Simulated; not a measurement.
# Run report: GaN, single-point calculation (part 2 of 2)

Continued. System: GaN (slab, 20 atoms in the cell). Method: DFT PBEsol, scalar-relativistic, plane waves, PAW, no spin polarisation; cutoff 420 eV, 9×9×1 k-mesh, Gaussian smearing of 0.05 eV. The structure derives from an entry of the Crystallography Open Database. It belongs to a series of runs on one base structure; here: repeats removed: -2.

Geometry of the input (Å; fractional positions):
```
3.1826  0.0000  0.0000
-1.5913  2.7562  0.0000
0.0000  0.0000  38.9742
N  0.3333  0.6667  0.1924
Ga 0.6667  0.3333  0.2089
N  0.6667  0.3333  0.2590
Ga 0.3333  0.6667  0.2754
N  0.3333  0.6667  0.3255
Ga 0.6667  0.3333  0.3419
N  0.6667  0.3333  0.3920
Ga 0.3333  0.6667  0.4084
N  0.3333  0.6667  0.4585
Ga 0.6667  0.3333  0.4749
N  0.6667  0.3333  0.5251
Ga 0.3333  0.6667  0.5415
N  0.3333  0.6667  0.5916
Ga 0.6667  0.3333  0.6080
N  0.6667  0.3333  0.6581
Ga 0.3333  0.6667  0.6745
N  0.3333  0.6667  0.7246
Ga 0.6667  0.3333  0.7410
N  0.6667  0.3333  0.7911
Ga 0.3333  0.6667  0.8076
```

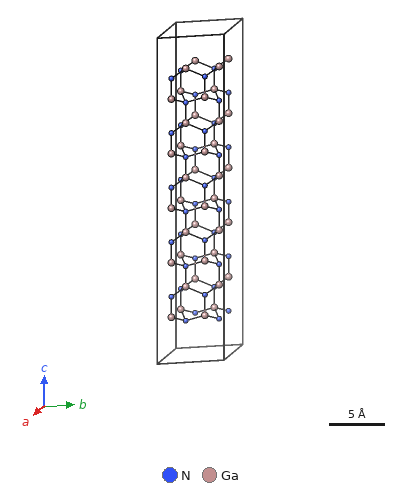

**Figure 1.** The input geometry (ball-and-stick view of the 2 × 2 repeat of the cell, with the vacuum cut short, seen slightly off an axis).

### Log, continued
```
SCF iter   1: F=—  HF=-41225.280136 eV  |F-HF|=—  |Δ(HF+E_count)|=         —  Δρ=3.22e-2  dr2=7.76e1  ethr=1.77e-3  p=0.206 e·Å  D=1.09e-1 V/Å  ΔV_dip=-4.26 eV  dr2_dipole=1.40e2  V_vac-E_F(+/−)=3.22/7.48 eV  ⟨swp⟩=6.8  Hψ=5303  notcnv=0  defer=123
efield: sawtooth ramp at fractional position 0.9800 (placed from the atoms, in the widest stretch of the axis that holds none; the zero of the levels goes with the place), width 0.0400; the density the first Hamiltonian is built on has a dipole p = 0.206 e·Å; the dipole correction subtracts the counter field D = 1.09e-1 V/Å, which shifts the + side's vacuum level by -4.26 eV against the − side's; the planar-averaged density in the ramp window peaks in size at 4.3e-5 e/Å³
preconditioner: auto → LDOS  [metal: Δε(μ)=0.011 eV  Ē_g=16.035 eV  σ=0.050 eV  W_gap=0.13  n_scr=96 (ndim 8)  ℏωp=26.9 eV  f_vac=0.315  D(μ)=10.45/eV (n_scr^D=70)  β→1.0]
SCF iter   2: F=—  HF=-41225.699707 eV  |F-HF|=—  |Δ(HF+E_count)|=   4.20e-1  Δρ=2.53e-2  dr2=4.28e1  ethr=1.77e-3  p=0.074 e·Å  D=3.91e-2 V/Å  ΔV_dip=-1.52 eV  dr2_dipole=7.39e1  V_vac-E_F(+/−)=5.57/7.10 eV  ⟨swp⟩=2.4  Hψ=1904  notcnv=0  defer=149
SCF iter   3: F=—  HF=-41225.282647 eV  |F-HF|=—  |Δ(HF+E_count)|=   4.17e-1  Δρ=1.93e-2  dr2=3.76e1  ethr=1.77e-3  p=0.092 e·Å  D=4.88e-2 V/Å  ΔV_dip=-1.90 eV  dr2_dipole=6.78e1  V_vac-E_F(+/−)=5.09/7.00 eV  ⟨swp⟩=2.0  Hψ=1727  notcnv=0  defer=153
SCF iter   4: F=—  HF=-41224.850275 eV  |F-HF|=—  |Δ(HF+E_count)|=   4.32e-1  Δρ=1.16e-2  dr2=7.80e0  ethr=1.77e-3  p=0.139 e·Å  D=7.34e-2 V/Å  ΔV_dip=-2.86 eV  dr2_dipole=1.43e1  V_vac-E_F(+/−)=4.42/7.28 eV  ⟨swp⟩=2.2  Hψ=2012  notcnv=0  defer=150
SCF iter   5: F=—  HF=-41224.796852 eV  |F-HF|=—  |Δ(HF+E_count)|=   5.34e-2  Δρ=7.73e-3  dr2=4.86e0  ethr=1.77e-3  p=0.150 e·Å  D=7.92e-2 V/Å  ΔV_dip=-3.09 eV  dr2_dipole=8.89e0  V_vac-E_F(+/−)=4.30/7.39 eV  ⟨swp⟩=1.1  Hψ=1334  notcnv=0  defer=147
SCF iter   6: F=—  HF=-41224.996195 eV  |F-HF|=—  |Δ(HF+E_count)|=   1.99e-1  Δρ=2.63e-2  dr2=6.87e1  ethr=1.77e-3  p=0.186 e·Å  D=9.87e-2 V/Å  ΔV_dip=-3.85 eV  dr2_dipole=1.23e2  V_vac-E_F(+/−)=3.67/7.52 eV  ⟨swp⟩=1.7  Hψ=1333  notcnv=0  defer=140  recentre
SCF iter   7: F=—  HF=-41224.764316 eV  |F-HF|=—  |Δ(HF+E_count)|=   2.32e-1  Δρ=3.85e-3  dr2=1.56e0  ethr=1.77e-3  p=0.156 e·Å  D=8.26e-2 V/Å  ΔV_dip=-3.22 eV  dr2_dipole=2.81e0  V_vac-E_F(+/−)=4.23/7.45 eV  ⟨swp⟩=1.4  Hψ=1384  notcnv=0  defer=132
SCF iter   8: F=—  HF=-41224.776346 eV  |F-HF|=—  |Δ(HF+E_count)|=   1.20e-2  Δρ=5.97e-3  dr2=3.24e0  ethr=8.65e-4  p=0.162 e·Å  D=8.56e-2 V/Å  ΔV_dip=-3.34 eV  dr2_dipole=5.82e0  V_vac-E_F(+/−)=4.18/7.51 eV  ⟨swp⟩=1.2  Hψ=1326  notcnv=0  defer=134
SCF iter   9: F=—  HF=-41224.767715 eV  |F-HF|=—  |Δ(HF+E_count)|=   8.63e-3  Δρ=4.97e-3  dr2=2.56e0  ethr=8.65e-4  p=0.150 e·Å  D=7.97e-2 V/Å  ΔV_dip=-3.10 eV  dr2_dipole=4.64e0  V_vac-E_F(+/−)=4.39/7.49 eV  ⟨swp⟩=1.0  Hψ=1171  notcnv=0  defer=134
SCF iter  10: F=—  HF=-41224.762295 eV  |F-HF|=—  |Δ(HF+E_count)|=   5.42e-3  Δρ=8.07e-4  dr2=6.83e-2  ethr=8.65e-4  p=0.153 e·Å  D=8.10e-2 V/Å  ΔV_dip=-3.16 eV  dr2_dipole=1.24e-1  V_vac-E_F(+/−)=4.35/7.51 eV  ⟨swp⟩=1.0  Hψ=1371  notcnv=0  defer=134
SCF iter  11: F=—  HF=-41224.762655 eV  |F-HF|=—  |Δ(HF+E_count)|=   3.60e-4  Δρ=9.79e-4  dr2=1.11e-1  ethr=3.80e-5  p=0.152 e·Å  D=8.05e-2 V/Å  ΔV_dip=-3.14 eV  dr2_dipole=2.02e-1  V_vac-E_F(+/−)=4.39/7.52 eV  ⟨swp⟩=1.1  Hψ=1163  notcnv=0  defer=145
SCF iter  12: F=—  HF=-41224.762780 eV  |F-HF|=—  |Δ(HF+E_count)|=   1.25e-4  Δρ=9.90e-4  dr2=1.08e-1  ethr=3.80e-5  p=0.152 e·Å  D=8.05e-2 V/Å  ΔV_dip=-3.14 eV  dr2_dipole=1.97e-1  V_vac-E_F(+/−)=4.39/7.52 eV  ⟨swp⟩=1.0  Hψ=1189  notcnv=0  defer=145
SCF iter  13: F=—  HF=-41224.762644 eV  |F-HF|=—  |Δ(HF+E_count)|=   1.36e-4  Δρ=3.27e-4  dr2=3.89e-3  ethr=3.80e-5  p=0.153 e·Å  D=8.09e-2 V/Å  ΔV_dip=-3.15 eV  dr2_dipole=6.41e-3  V_vac-E_F(+/−)=4.38/7.53 eV  ⟨swp⟩=1.0  Hψ=1160  notcnv=0  defer=145
SCF iter  14: F=—  HF=-41224.762644 eV  |F-HF|=—  |Δ(HF+E_count)|=   7.39e-7  Δρ=3.07e-4  dr2=4.86e-3  ethr=2.16e-6  p=0.153 e·Å  D=8.10e-2 V/Å  ΔV_dip=-3.16 eV  dr2_dipole=8.34e-3  V_vac-E_F(+/−)=4.38/7.53 eV  ⟨swp⟩=1.0  Hψ=1189  notcnv=0  defer=145
SCF iter  15: F=—  HF=-41224.762640 eV  |F-HF|=—  |Δ(HF+E_count)|=   3.29e-6  Δρ=1.33e-4  dr2=3.83e-4  ethr=2.16e-6  p=0.153 e·Å  D=8.10e-2 V/Å  ΔV_dip=-3.16 eV  dr2_dipole=5.15e-4  V_vac-E_F(+/−)=4.38/7.54 eV  ⟨swp⟩=1.0  Hψ=1161  notcnv=0  defer=145
SCF iter  16: F=—  HF=-41224.762647 eV  |F-HF|=—  |Δ(HF+E_count)|=   6.67e-6  Δρ=7.26e-5  dr2=1.89e-4  ethr=2.13e-7  p=0.153 e·Å  D=8.10e-2 V/Å  ΔV_dip=-3.16 eV  dr2_dipole=2.74e-4  V_vac-E_F(+/−)=4.38/7.54 eV  ⟨swp⟩=1.7  Hψ=1202  notcnv=0  defer=145
SCF iter  17: F=—  HF=-41224.762648 eV  |F-HF|=—  |Δ(HF+E_count)|=   1.30e-6  Δρ=3.70e-5  dr2=3.09e-5  ethr=1.05e-7  p=0.153 e·Å  D=8.11e-2 V/Å  ΔV_dip=-3.16 eV  dr2_dipole=2.37e-5  V_vac-E_F(+/−)=4.38/7.54 eV  ⟨swp⟩=1.2  Hψ=1171  notcnv=0  defer=145
SCF iter  18: F=—  HF=-41224.762488 eV  |F-HF|=—  |Δ(HF+E_count)|=   1.60e-4  Δρ=1.99e-5  dr2=7.85e-6  ethr=1.71e-8  p=0.153 e·Å  D=8.11e-2 V/Å  ΔV_dip=-3.16 eV  dr2_dipole=9.16e-7  V_vac-E_F(+/−)=4.38/7.54 eV  ⟨swp⟩=2.0  Hψ=1284  notcnv=0  defer=145
SCF iter  19: F=—  HF=-41224.762489 eV  |F-HF|=—  |Δ(HF+E_count)|=   8.66e-7  Δρ=1.51e-5  dr2=7.31e-6  ethr=4.36e-9  p=0.153 e·Å  D=8.11e-2 V/Å  ΔV_dip=-3.16 eV  dr2_dipole=7.43e-6  V_vac-E_F(+/−)=4.38/7.54 eV  ⟨swp⟩=2.0  Hψ=1414  notcnv=0  defer=145
SCF iter  20: F=—  HF=-41224.762488 eV  |F-HF|=—  |Δ(HF+E_count)|=   4.79e-7  Δρ=1.14e-5  dr2=1.42e-6  ethr=4.06e-9  p=0.153 e·Å  D=8.11e-2 V/Å  ΔV_dip=-3.16 eV  dr2_dipole=5.72e-7  V_vac-E_F(+/−)=4.38/7.54 eV  ⟨swp⟩=1.9  Hψ=1274  notcnv=0  defer=145
SCF iter  21: F=—  HF=-41224.762488 eV  |F-HF|=—  |Δ(HF+E_count)|=   9.03e-8  Δρ=1.19e-5  dr2=7.75e-7  ethr=7.86e-10  p=0.153 e·Å  D=8.11e-2 V/Å  ΔV_dip=-3.16 eV  dr2_dipole=2.08e-8  V_vac-E_F(+/−)=4.38/7.54 eV  ⟨swp⟩=2.0  Hψ=1571  notcnv=0  defer=145
SCF iter  22: F=—  HF=-41224.762488 eV  |F-HF|=—  |Δ(HF+E_count)|=   1.37e-7  Δρ=1.03e-5  dr2=1.64e-6  ethr=4.31e-10  p=0.153 e·Å  D=8.11e-2 V/Å  ΔV_dip=-3.16 eV  dr2_dipole=2.65e-6  V_vac-E_F(+/−)=4.38/7.54 eV  ⟨swp⟩=2.0  Hψ=1512  notcnv=0  defer=145  recentre
SCF iter  23: F=—  HF=-41224.762489 eV  |F-HF|=—  |Δ(HF+E_count)|=   9.80e-8  Δρ=7.80e-6  dr2=4.29e-7  ethr=4.31e-10  p=0.153 e·Å  D=8.11e-2 V/Å  ΔV_dip=-3.16 eV  dr2_dipole=1.07e-7  V_vac-E_F(+/−)=4.38/7.54 eV  ⟨swp⟩=2.0  Hψ=1264  notcnv=0  defer=145
SCF iter  24: F=—  HF=-41224.762489 eV  |F-HF|=—  |Δ(HF+E_count)|=   1.28e-7  Δρ=5.45e-6  dr2=2.88e-7  ethr=2.38e-10  p=0.153 e·Å  D=8.11e-2 V/Å  ΔV_dip=-3.16 eV  dr2_dipole=4.93e-8  V_vac-E_F(+/−)=4.38/7.54 eV  ⟨swp⟩=2.0  Hψ=1340  notcnv=0  defer=145
SCF iter  25: F=—  HF=-41224.762489 eV  |F-HF|=—  |Δ(HF+E_count)|=   1.13e-7  Δρ=3.21e-6  dr2=1.27e-7  ethr=1.60e-10  p=0.153 e·Å  D=8.11e-2 V/Å  ΔV_dip=-3.16 eV  dr2_dipole=6.85e-8  V_vac-E_F(+/−)=4.38/7.54 eV  ⟨swp⟩=2.0  Hψ=1319  notcnv=0  defer=145
SCF iter  26: F=-41224.762489 eV  HF=-41224.762489 eV  |F-HF|=1.29e-7  |Δ(HF+E_count)|=   6.74e-8  Δρ=2.32e-6  dr2=9.75e-8  ethr=5.56e-11  p=0.153 e·Å  D=8.11e-2 V/Å  ΔV_dip=-3.16 eV  dr2_dipole=1.31e-7  V_vac-E_F(+/−)=4.38/7.54 eV  ⟨swp⟩=15.9  Hψ=5931  notcnv=0
SCF 1 converged in 26 iterations: F = -41224.762489 eV  dr2 = 9.75e-8
  greatest PAW one-centre occupation: 0.995 electrons in one spin orbital (limit 2), on the Ga atom at site 9 (counted from 0), in its partial waves of l = 2
SCF converged after 26 iterations
Free energy (F): -41224.762489 eV
Harris-Foulkes:  -41224.762489 eV  (|F-HF|=1.29e-7)
Internal energy: -41224.740128 eV  (E = F + TS)
E sigma→0 (E₀):  -41224.751308 eV
Entropy (-TS):   -0.022361 eV (-1.118 meV/atom)
Fermi energy:    5.101652 eV
Dipole field:    D = 0.080718 V/Å  (p = 0.152501 e·Å, saw-weighted, corrected)
Work function:   Φ+ = 4.3840 eV   Φ− = 7.5298 eV
Levels:          The Fermi level and band energies are counted from a zero that moves with the ramp; work functions are not
--- Per-component energies (eV) ---
  E_band       = -1059.477976
  E_kinetic    = 2461.664306
  E_local      = -265847.842587  (includes V_loc(G=0)·N_el)
  E_nonlocal   = 4754.175733
  E_hartree    = 131638.381393
  E_xc         = -1274.211240
  E_vxc        = -1334.862487  (∫ρ·V_xc dr)
  E_paw        = -20757.193149  (= ΣΔE_a)
  E_vpaw       = -4367.264721  (= ΣTr[D̂ρ^β])
  E_aug_tail   = 0.000364  (compensation charges beyond the density's cutoff)
  E_efield     = 0.006155  (sawtooth field / dipole correction)
  E_vefield    = -2.053481  (∫n·V_field dr)
  E_ewald      = 107791.368131
  E_core_change = 8.910766  (= ΣΔE_core)
  E_smearing   = -0.022361  (= −TS)
  E_closure    = 0.000000  (closes the sum)
  Σ components = -41224.762489   (vs F -41224.762489, Δ=0.00e0)
--- Forces (eV/Å), atoms counted from 1 ---
  atom   1  N      0.00000000    -0.00000000     1.49163069
  atom   2  Ga    -0.00000000     0.00000000    -1.88773768
  atom   3  N     -0.00000000    -0.00000000     0.71776899
  atom   4  Ga     0.00000000    -0.00000000    -0.46038159
  atom   5  N      0.00000000    -0.00000000     0.28078483
  atom   6  Ga    -0.00000000     0.00000000    -0.24361634
  atom   7  N     -0.00000000     0.00000000     0.22651743
  atom   8  Ga     0.00000000    -0.00000000    -0.21976076
  atom   9  N      0.00000000    -0.00000000     0.22004543
  atom  10  Ga     0.00000000     0.00000000    -0.22006704
  atom  11  N     -0.00000000     0.00000000     0.22123279
  atom  12  Ga     0.00000000    -0.00000000    -0.22324393
  atom  13  N     -0.00000000    -0.00000000     0.22496723
  atom  14  Ga    -0.00000000     0.00000000    -0.23045494
  atom  15  N     -0.00000000     0.00000000     0.23215465
  atom  16  Ga     0.00000000    -0.00000000    -0.25367997
  atom  17  N      0.00000000    -0.00000000     0.20062839
  atom  18  Ga    -0.00000000     0.00000000    -0.49952519
  atom  19  N     -0.00000000     0.00000000     0.20859208
  atom  20  Ga     0.00000000    -0.00000000     0.21417762
  max |Σ_I F_I| component: 3.27e-5 eV/Å
--- Stress (GPa, compression-positive) ---
       -0.499665      -0.000000       0.000000
       -0.000000      -0.499665      -0.000000
        0.000000      -0.000000       0.702053
  P = ⅓ Tr σ = -0.0991 GPa (-0.991 kbar)
--- Band table (eV; the first three rows and the last of 12) ---
  k-point 0: bands = ["-12.6567", "-12.2639", "-11.9948", "-11.7629", "-11.5453", "-11.3285", "-11.0966", "-10.8288", "-10.5873", "-10.5873", "-10.4788", "-10.4685", "-10.3856", "-10.3856", "-10.2241", "-10.2241", "-9.9794", "-9.9794", "-9.9540", "-9.9540", "-9.9460", "-9.7504", "-9.7504", "-9.6958", "-9.6958", "-9.6135", "-9.5381", "-9.5381", "-9.4764", "-9.4764", "-9.3308", "-9.3305", "-9.3305", "-9.2643", "-9.2643", "-9.2507", "-9.1246", "-9.1246", "-9.0754", "-9.0567", "-9.0567", "-8.9111", "-8.9111", "-8.8504", "-8.8504", "-8.8260", "-8.6449", "-8.6449", "-8.6098", "-8.6098", "-8.5513", "-8.3486", "-8.3486", "-8.2209", "-7.8779", "-7.8779", "-7.7795", "-7.6107", "-7.6107", "-6.8562", "-3.4046", "-2.6237", "-1.9038", "-1.0970", "-0.2176", "0.6974", "1.6205", "2.2612", "2.2612", "2.5335", "2.6620", "2.6620", "2.9477", "2.9477", "3.1881", "3.1881", "3.4082", "3.4082", "3.4513", "3.6253", "3.6253", "3.8580", "3.8580", "4.1304", "4.1304", "4.2261", "4.4863", "4.4863", "4.8812", "5.5418", "5.5418", "6.1044", "6.8115", "7.3613", "7.5575", "7.7372", "7.9928", "8.2686", "8.5584", "8.9124", "9.4406", "9.8255", "11.2136", "11.9576", "12.2258", "12.5038", "12.5917", "12.8326", "13.0870", "13.0870"]
  k-point 1: bands = ["-12.5545", "-12.1747", "-11.9128", "-11.6833", "-11.4675", "-11.2534", "-11.0264", "-10.7656", "-10.5893", "-10.5705", "-10.4470", "-10.4098", "-10.3812", "-10.3795", "-10.2029", "-10.1972", "-10.0113", "-9.9722", "-9.9591", "-9.9397", "-9.8676", "-9.7338", "-9.7293", "-9.7141", "-9.6953", "-9.5804", "-9.5186", "-9.5167", "-9.4762", "-9.4653", "-9.3324", "-9.3089", "-9.3086", "-9.2643", "-9.2255", "-9.1904", "-9.1080", "-9.1029", "-9.0955", "-9.0567", "-8.9924", "-8.8929", "-8.8895", "-8.8756", "-8.8501", "-8.7473", "-8.6614", "-8.6421", "-8.5972", "-8.5905", "-8.4582", "-8.3723", "-8.3487", "-8.1326", "-7.8624", "-7.8554", "-7.6775", "-7.6274", "-7.6114", "-6.7698", "-3.2373", "-2.4752", "-1.7854", "-1.0249", "-0.2124", "0.5993", "1.3063", "1.5350", "1.8948", "2.0318", "2.0510", "2.3156", "2.4458", "2.5235", "2.6463", "2.7432", "2.9002", "2.9918", "3.1831", "3.2172", "3.2695", "3.4399", "3.5386", "3.6816", "3.9120", "3.9657", "4.3329", "4.4996", "4.7538", "5.0701", "5.3704", "6.7435", "7.3669", "7.8754", "8.1923", "8.3276", "8.6117", "8.8951", "9.1979", "9.5558", "9.6637", "10.4099", "11.2821", "11.5515", "11.8515", "12.1214", "12.3280", "12.4799", "12.7129", "12.7758"]
  k-point 2: bands = ["-12.3199", "-11.9741", "-11.7232", "-11.4988", "-11.2864", "-11.0767", "-10.8604", "-10.6171", "-10.5696", "-10.5361", "-10.4336", "-10.3612", "-10.3121", "-10.2723", "-10.1531", "-10.1118", "-10.0178", "-9.9637", "-9.8915", "-9.8899", "-9.8018", "-9.7180", "-9.6973", "-9.6714", "-9.6327", "-9.5422", "-9.4783", "-9.4615", "-9.4586", "-9.3853", "-9.3077", "-9.2670", "-9.2502", "-9.2295", "-9.1456", "-9.0779", "-9.0668", "-9.0598", "-9.0437", "-9.0045", "-8.9204", "-8.8522", "-8.8462", "-8.8309", "-8.7662", "-8.6902", "-8.6364", "-8.5732", "-8.5390", "-8.4684", "-8.3985", "-8.3451", "-8.2160", "-7.9298", "-7.8010", "-7.7425", "-7.6558", "-7.6096", "-7.4030", "-6.5197", "-2.7967", "-2.1277", "-1.5882", "-1.0707", "-0.5861", "-0.1909", "0.0337", "0.3726", "0.5958", "0.7999", "1.0406", "1.3342", "1.5099", "1.5101", "1.8547", "1.9456", "2.1374", "2.2632", "2.5283", "2.5600", "2.7676", "2.9568", "3.0054", "3.2655", "3.3198", "3.5705", "3.7767", "3.9588", "4.8228", "4.9626", "5.0726", "7.6223", "8.1137", "8.5175", "8.9021", "9.1408", "9.3403", "9.6503", "9.9832", "10.0843", "10.3775", "10.7959", "11.0984", "11.1592", "11.3461", "11.5190", "11.7174", "11.8933", "12.0898", "12.3410"]
  k-point 11: bands = ["-11.9832", "-11.6575", "-11.4115", "-11.1945", "-10.9838", "-10.7768", "-10.5708", "-10.5549", "-10.4582", "-10.4239", "-10.3516", "-10.3408", "-10.1426", "-10.1347", "-10.0503", "-10.0260", "-9.9850", "-9.8623", "-9.8410", "-9.7870", "-9.7270", "-9.6374", "-9.6100", "-9.5676", "-9.5092", "-9.4243", "-9.3961", "-9.3556", "-9.2977", "-9.2160", "-9.1872", "-9.1480", "-9.0903", "-9.0088", "-8.9807", "-8.9416", "-8.9189", "-8.8837", "-8.7911", "-8.7682", "-8.7245", "-8.6672", "-8.4984", "-8.4916", "-8.4283", "-8.4158", "-8.3730", "-8.1253", "-7.8778", "-7.8604", "-7.7604", "-7.6865", "-7.6608", "-7.6360", "-7.4502", "-7.2432", "-7.0367", "-6.8131", "-6.4414", "-5.5565", "-2.8552", "-2.6906", "-2.3502", "-2.1673", "-1.9350", "-1.8873", "-1.7283", "-1.4995", "-1.3828", "-1.2486", "-0.9969", "-0.8835", "-0.6545", "-0.3098", "0.0388", "0.0534", "0.4300", "0.5220", "0.8099", "0.8337", "1.2287", "1.3185", "1.4642", "1.7680", "2.0056", "2.2401", "2.3272", "2.6117", "3.1658", "5.1090", "6.0655", "8.4877", "9.2059", "9.7522", "9.8773", "10.2399", "10.2797", "10.5810", "10.7970", "10.8469", "11.1067", "11.2566", "11.3674", "11.6478", "11.6538", "11.9866", "12.0237", "12.2483", "12.2924", "12.4419"]
```

### Results in brief

```json
{"quantity": "outcome", "value": "converged"}
{"quantity": "electrons treated", "value": "180"}
{"quantity": "free energy", "value": "−41224.7625 eV"}
{"quantity": "work function, top face", "value": "4.38 eV"}
{"quantity": "work function, bottom face", "value": "7.53 eV"}
{"quantity": "Fermi energy", "value": "5.102 eV"}
{"quantity": "gap on the k-point mesh", "value": "none (metallic)"}
{"quantity": "work function (upper face)", "value": "4.38 eV"}
{"quantity": "largest force (length of the vector)", "value": "1.888 eV/Å"}
{"quantity": "hardware", "value": "1 thread of Arm Neoverse V1, 24 GiB of memory available, shared host"}
{"quantity": "wall time", "value": "1.9 min"}
{"quantity": "peak memory", "value": "0.75 GiB"}
```
